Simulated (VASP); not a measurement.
ZrO₂: dielectric calculation (part 1 of 2)

- system: ZrO₂ (P2₁/c, 12 atoms in the cell)
- method: Kohn-Sham DFT of a periodic cell, PBE, VASP PAW PBE potentials, recommended, no spin polarisation (VASP 6.6.1)

The structure derives from an entry of the Crystallography Open Database. It belongs to a series of runs on one base structure; here: grid = ENCUT=280 k=3x3x3 EDIFF=1e-08 PREC=Accurate LREAL=False SIGMA=0.01.

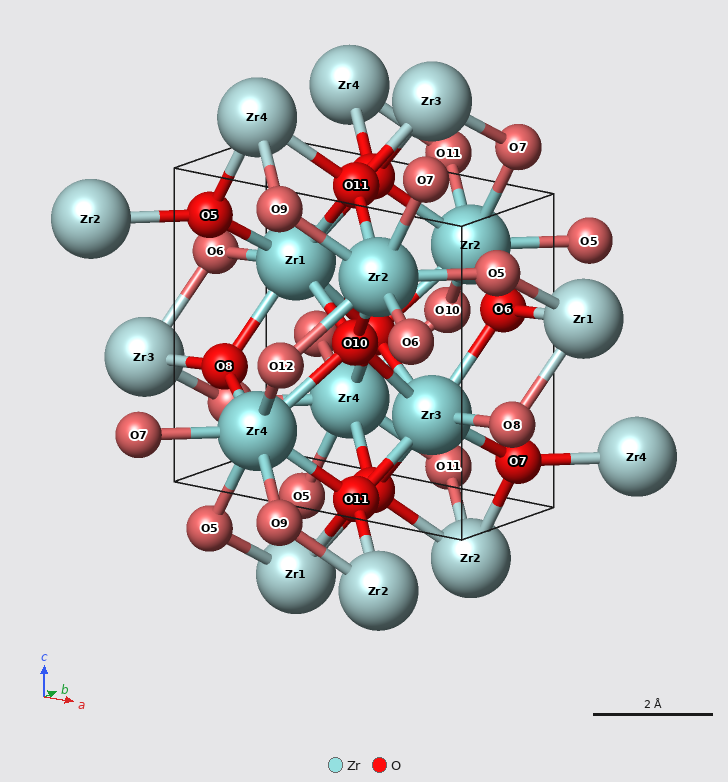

Figure 1. The input geometry (ball-and-stick view of the cell of the calculation, seen slightly off an axis; neighbours outside the cell are drawn fainter; atoms are numbered from 1 in the order of the input). Near neighbours in the crystal (not all of them lie inside the picture): Zr has 7 O at 2.05 to 2.27 Å; O has 3 Zr at 2.05 to 2.16 Å; O has 4 Zr at 2.15 to 2.27 Å.

### INCAR
```
PREC = Accurate
ENCUT = 280
EDIFF = 1E-8
ISMEAR = 0
SIGMA = 0.01
LREAL = F
LASPH = T
NELM = 100
ALGO = Normal
ISIF = 2
LWAVE = F
LCHARG = F
GGA = PE
LEPSILON = T
```

### KPOINTS
```
Automatic mesh
0
Gamma
  3 3 3
```

### POSCAR
```
ZrO2
1.0
    5.1487000000      0.0000000000      0.0000000000
    0.0000000000      5.2023000000      0.0000000000
   -0.8477618041      0.0000000000      5.2551587544
Zr O
4 8
Direct
    0.2762000000      0.4603000000      0.7090000000
    0.7238000000      0.9603000000      0.7910000000
    0.7238000000      0.5397000000      0.2910000000
    0.2762000000      0.0397000000      0.2090000000
    0.0694000000      0.1685000000      0.8463000000
    0.9306000000      0.6685000000      0.6537000000
    0.9306000000      0.8315000000      0.1537000000
    0.0694000000      0.3315000000      0.3463000000
    0.4490000000      0.7441000000      0.9792000000
    0.5510000000      0.2441000000      0.5208000000
    0.5510000000      0.2559000000      0.0208000000
    0.4490000000      0.7559000000      0.4792000000
```

Machine: 1 thread of Intel Xeon (Granite Rapids), 64 GiB of memory available, shared host.

Launch command:
```bash
cat potpaw_PBE.64/Zr_sv/POTCAR potpaw_PBE.64/O/POTCAR > POTCAR
mpirun -np 1 vasp_std > vasp.out
```

### OSZICAR
```
N       E                     dE             d eps       ncg     rms          rms(c)
DAV:   1     0.655785885133E+03    0.65579E+03   -0.39185E+04  1148   0.109E+03
DAV:   2    -0.785693795359E+02   -0.73436E+03   -0.71320E+03  1398   0.372E+02
DAV:   3    -0.131645480302E+03   -0.53076E+02   -0.52835E+02  1536   0.914E+01
DAV:   4    -0.135550295318E+03   -0.39048E+01   -0.39021E+01  1776   0.204E+01
DAV:   5    -0.135690711756E+03   -0.14042E+00   -0.14041E+00  1496   0.318E+00    0.525E+01
DAV:   6    -0.116653852596E+03    0.19037E+02   -0.86842E+01  1476   0.423E+01    0.231E+01
DAV:   7    -0.116547700083E+03    0.10615E+00   -0.68994E+00  1608   0.966E+00    0.111E+01
DAV:   8    -0.116451039466E+03    0.96661E-01   -0.81225E-01  1464   0.410E+00    0.143E+00
DAV:   9    -0.116436479609E+03    0.14560E-01   -0.23409E-01  1376   0.183E+00    0.739E-01
DAV:  10    -0.116435554593E+03    0.92502E-03   -0.32301E-02  1304   0.942E-01    0.237E-01
[... 199 further cycles ...]
RMM:  21    -0.162032776105E+01   -0.31120E-06   -0.64992E-06  2797   0.103E-03    0.217E-04
RMM:  22    -0.162033079028E+01   -0.30292E-05   -0.64265E-06  2764   0.988E-04    0.100E-04
RMM:  23    -0.162033473092E+01   -0.39406E-05   -0.66080E-06  2707   0.972E-04    0.111E-04
RMM:  24    -0.162033283214E+01    0.18988E-05   -0.52919E-06  2659   0.931E-04    0.204E-05
RMM:  25    -0.162033321374E+01   -0.38160E-06   -0.53951E-06  2452   0.912E-04    0.266E-05
RMM:  26    -0.162033332515E+01   -0.11141E-06   -0.56052E-06  2403   0.906E-04    0.256E-05
RMM:  27    -0.162033310094E+01    0.22420E-06   -0.62648E-06  2385   0.902E-04    0.159E-05
RMM:  28    -0.162033317927E+01   -0.78320E-07   -0.47556E-06  2357   0.900E-04    0.183E-05
RMM:  29    -0.162033316639E+01    0.12871E-07   -0.47840E-06  2351   0.898E-04    0.171E-05
RMM:  30    -0.162033317862E+01   -0.12222E-07   -0.51468E-06  2335   0.897E-04    0.173E-05
```

### Parts of OUTCAR
```
PREC = Accurate
   ENCUT = 280
   EDIFF = 1E-8
   ISMEAR = 0
   LREAL = F
   LASPH = T
   NELM = 100
   ISIF = 2
   GGA = PE
   LEPSILON = T

 Found     10 irreducible k-points:

 Following reciprocal coordinates:
            Coordinates               Weight
  0.000000  0.000000  0.000000      1.000000
  0.333333  0.000000  0.000000      2.000000
  0.000000  0.333333  0.000000      2.000000
  0.333333  0.333333  0.000000      4.000000
  0.000000  0.000000  0.333333      2.000000
  0.333333  0.000000  0.333333      2.000000
   k-points           NKPTS =     10   k-points in BZ     NKDIM =     10   number of bands    NBANDS=     57
   number of dos      NEDOS =    301   number of ions     NIONS =     12
   total plane-waves  NPLWV =  23520
   dimension x,y,z NGX =    28 NGY =   28 NGZ =   30
   dimension x,y,z NGXF=    56 NGYF=   56 NGZF=   60
   ions per type =               4   8
   NGX,Y,Z   is equivalent  to a cutoff of   9.04,  8.95,  9.37 a.u.
   NGXF,Y,Z  is equivalent  to a cutoff of  18.08, 17.90, 18.74 a.u.
 SYSTEM =  unknown system
   PREC   = accura    normal or accurate (medium, high low for compatibility)
   ISTART =      0    job   : 0-new  1-cont  2-samecut
   ICHARG =      2    charge: 1-file 2-atom 10-const
   ISPIN  =      1    spin polarized calculation?
   LNONCOLLINEAR =      F non collinear calculations
   LSORBIT =      F    spin-orbit coupling
   LASPH  =      T    aspherical Exc in radial PAW
   ENCUT  =  280.0 eV  20.58 Ry    4.54 a.u.   7.02  7.10  7.26*2*pi/ulx,y,z
   NELM   =    100;   NELMIN=  2; NELMDL= -5     # of ELM steps
   EDIFF  = 0.1E-07   stopping-criterion for ELM
   LREAL  =      F    real-space projection
   EDIFFG = 0.1E-06   stopping-criterion for IOM
   NSW    =      0    number of steps for IOM
   IBRION =     -1    ionic relax: 0-MD 1-quasi-New 2-CG
   NFREE  =      0    steps in history (QN), initial steepest desc. (CG)
   ISIF   =      2    stress and relaxation
   ISYM   =      2    0-nonsym 1-usesym 2-fastsym
   POTIM  = 0.5000    time-step for ionic-motion
   TEBEG  =    0.0;   TEEND  =   0.0 temperature during run
   PSTRESS=    0.0 pullay stress
   NELECT =      96.0000    total number of electrons
   NUPDOWN=      -1.0000    fix difference up-down
   EMIN   =  10.00;   EMAX   =-10.00  energy-range for DOS
   EFERMI =   0.00;   METHOD = LEGACY
   ISMEAR =     0;   SIGMA  =   0.01  broadening in eV -4-tet -1-fermi 0-gaus
   EFERMI_NEDOS =   21; number of points for ismear=-14 and -15
   IALGO  =     38    algorithm
   IMIX   =      4    mixing-type and parameters
     AMIX     =   0.40;   BMIX     =  1.00
     AMIX_MAG =   1.60;   BMIX_MAG =  1.00
  volume/ion in A,a.u.               =      11.73        79.16
  Fermi-wavevector in a.u.,A,eV,Ry     =   1.441028  2.723147 28.253322  2.076561
  Thomas-Fermi vector in A             =   2.559706
   LORBIT       =      0    0 simple, 1 ext, 2 COOP (PROOUT), +10 PAW based schemes
   GGA     = PE    functional components
   LHFCALC =     F    Hartree Fock is set to
   AEXX    =    0.0000 exact exchange contribution
   IVDW    =     0    specifies the selected vdW correction
   LEPSILON=     T    determine dielectric tensor
   LRPA    =     F    only Hartree local field effects (RPA)
 non-spin polarized calculation
 Gauss-broadening in eV      SIGMA  =   0.01
  energy-cutoff  :      280.00
  volume of cell :      140.76
 maximum number of plane-waves:      1507
   NGX = 15   NGY = 15   NGZ = 15

--------------------------------------- Ionic step        1  -------------------------------------------

 number of electron      96.0000060 magnetization

 E-fermi :   6.0956     XC(G=0): -11.3374     alpha+bet :-14.8010

 val. band max:        5.9156846268   @ k =   0.0000   0.0000   0.0000
 cond. band min:       9.6929236449   @ k =   0.3333   0.0000   0.3333
 fundamental gap:      3.7772390181
 Fermi energy:         6.0955912775

 k-point     1 :       0.0000    0.0000    0.0000
  band No.  band energies     occupation
      1     -41.6242      2.00000
      2     -41.5613      2.00000
      3     -41.5534      2.00000
      4     -41.5532      2.00000
      5     -20.2948      2.00000
      6     -20.2350      2.00000
      7     -20.2287      2.00000
      8     -19.8803      2.00000
      9     -19.7945      2.00000
     10     -19.7335      2.00000
     11     -19.6783      2.00000
     12     -19.6446      2.00000
     13     -19.6064      2.00000
     14     -19.5741      2.00000
     15     -19.5306      2.00000
     16     -19.4551      2.00000
     17     -11.9173      2.00000
     18     -10.9717      2.00000
     19     -10.8151      2.00000
     20     -10.7248      2.00000
     21     -10.1551      2.00000
     22     -10.0802      2.00000
     23      -9.8714      2.00000
     24      -9.7594      2.00000
     25       0.8352      2.00000
     26       0.8430      2.00000
     27       1.3122      2.00000
     28       1.4625      2.00000
     29       1.4654      2.00000
     30       1.8010      2.00000
     31       2.6433      2.00000
     32       2.7924      2.00000
     33       3.0904      2.00000
     34       3.2868      2.00000
     35       3.3072      2.00000
     36       3.3627      2.00000
     37       4.0005      2.00000
     38       4.0176      2.00000
     39       4.0655      2.00000
     40       4.1210      2.00000
     41       4.2270      2.00000
     42       4.6355      2.00000
     43       4.7729      2.00000
     44       5.0657      2.00000
     45       5.2785      2.00000
     46       5.4006      2.00000
     47       5.6267      2.00000
     48       5.9157      2.00000
     49       9.9476      0.00000
     50      10.2888      0.00000
     51      10.5845      0.00000
     52      10.8445      0.00000
     53      10.9284      0.00000
     54      11.3262      0.00000
     55      11.4170      0.00000
     56      11.7138      0.00000
     57      11.7986      0.00000

 k-point     2 :       0.3333    0.0000    0.0000
  band No.  band energies     occupation
      1     -41.6087      2.00000
      2     -41.5697      2.00000
      3     -41.5652      2.00000
      4     -41.5499      2.00000
      5     -20.2109      2.00000
      6     -20.1375      2.00000
      7     -20.1187      2.00000
      8     -19.9463      2.00000
      9     -19.8063      2.00000
     10     -19.7512      2.00000
     11     -19.7389      2.00000
     12     -19.7137      2.00000
     13     -19.6131      2.00000
     14     -19.6054      2.00000
     15     -19.5631      2.00000
     16     -19.5284      2.00000
     17     -11.5337      2.00000
     18     -10.8545      2.00000
     19     -10.7756      2.00000
     20     -10.7344      2.00000
     21     -10.2534      2.00000
     22     -10.0820      2.00000
     23     -10.0357      2.00000
     24     -10.0159      2.00000
     25       0.8669      2.00000
     26       1.2187      2.00000
     27       1.4465      2.00000
     28       1.4565      2.00000
     29       1.5529      2.00000
     30       1.7557      2.00000
     31       2.4068      2.00000
     32       2.4850      2.00000
     33       2.9410      2.00000
     34       3.0473      2.00000
     35       3.3916      2.00000
     36       3.5638      2.00000
     37       3.6798      2.00000
     38       3.8625      2.00000
     39       4.1076      2.00000
     40       4.3833      2.00000
     41       4.3920      2.00000
     42       4.5705      2.00000
     43       4.5761      2.00000
     44       5.0255      2.00000
     45       5.1660      2.00000
     46       5.2948      2.00000
     47       5.4260      2.00000
     48       5.8268      2.00000
     49       9.7313      0.00000
     50      10.3074      0.00000
     51      10.5799      0.00000
     52      10.5800      0.00000
     53      11.2014      0.00000
     54      11.2383      0.00000
     55      11.2727      0.00000
     56      11.6064      0.00000
     57      12.2407      0.00000

 k-point     3 :       0.0000    0.3333    0.0000
  band No.  band energies     occupation
      1     -41.6106      2.00000
      2     -41.5811      2.00000
      3     -41.5518      2.00000
      4     -41.5498      2.00000
      5     -20.1929      2.00000
      6     -20.1519      2.00000
      7     -20.0827      2.00000
      8     -19.9109      2.00000
      9     -19.8849      2.00000
     10     -19.7677      2.00000
     11     -19.7425      2.00000
     12     -19.7063      2.00000
     13     -19.6516      2.00000
     14     -19.6227      2.00000
     15     -19.5413      2.00000
     16     -19.4766      2.00000
     17     -11.4906      2.00000
     18     -10.8837      2.00000
     19     -10.7308      2.00000
     20     -10.6465      2.00000
     21     -10.3082      2.00000
     22     -10.1981      2.00000
     23     -10.0702      2.00000
     24      -9.9903      2.00000
     25       1.0489      2.00000
     26       1.1862      2.00000
     27       1.3737      2.00000
     28       1.7000      2.00000
     29       1.8079      2.00000
     30       1.9776      2.00000
     31       2.2754      2.00000
     32       2.4201      2.00000
     33       2.4810      2.00000
     34       3.0943      2.00000
     35       3.4415      2.00000
     36       3.4487      2.00000
     37       3.6354      2.00000
     38       3.9997      2.00000
     39       4.3213      2.00000
     40       4.3227      2.00000
     41       4.3827      2.00000
     42       4.4638      2.00000
     43       4.8565      2.00000
     44       4.9041      2.00000
     45       4.9308      2.00000
     46       5.1239      2.00000
     47       5.4972      2.00000
     48       5.5262      2.00000
     49      10.4232      0.00000
     50      10.5342      0.00000
     51      10.6187      0.00000
     52      10.7792      0.00000
     53      10.8753      0.00000
     54      11.1793      0.00000
     55      11.4514      0.00000
     56      11.6159      0.00000
     57      11.7524      0.00000

 k-point     4 :       0.3333    0.3333    0.0000
  band No.  band energies     occupation
      1     -41.5986      2.00000
      2     -41.5793      2.00000
      3     -41.5611      2.00000
      4     -41.5546      2.00000
      5     -20.1808      2.00000
      6     -20.1190      2.00000
      7     -20.0507      2.00000
      8     -20.0023      2.00000
      9     -19.9202      2.00000
     10     -19.8181      2.00000
     11     -19.7077      2.00000
     12     -19.6642      2.00000
     13     -19.6163      2.00000
     14     -19.5814      2.00000
     15     -19.5687      2.00000
     16     -19.5207      2.00000
     17     -11.3158      2.00000
     18     -10.8867      2.00000
     19     -10.7337      2.00000
     20     -10.7076      2.00000
     21     -10.3548      2.00000
     22     -10.2246      2.00000
     23     -10.0641      2.00000
     24     -10.0337      2.00000
     25       1.1036      2.00000
     26       1.4362      2.00000
     27       1.6249      2.00000
     28       1.7743      2.00000
     29       1.8448      2.00000
     30       2.0648      2.00000
     31       2.2948      2.00000
     32       2.4207      2.00000
     33       2.7710      2.00000
     34       2.9594      2.00000
     35       3.1827      2.00000
     36       3.4241      2.00000
     37       3.6673      2.00000
     38       3.8338      2.00000
     39       3.9870      2.00000
     40       4.2060      2.00000
     41       4.3176      2.00000
     42       4.5312      2.00000
     43       4.6592      2.00000
     44       4.8142      2.00000
```
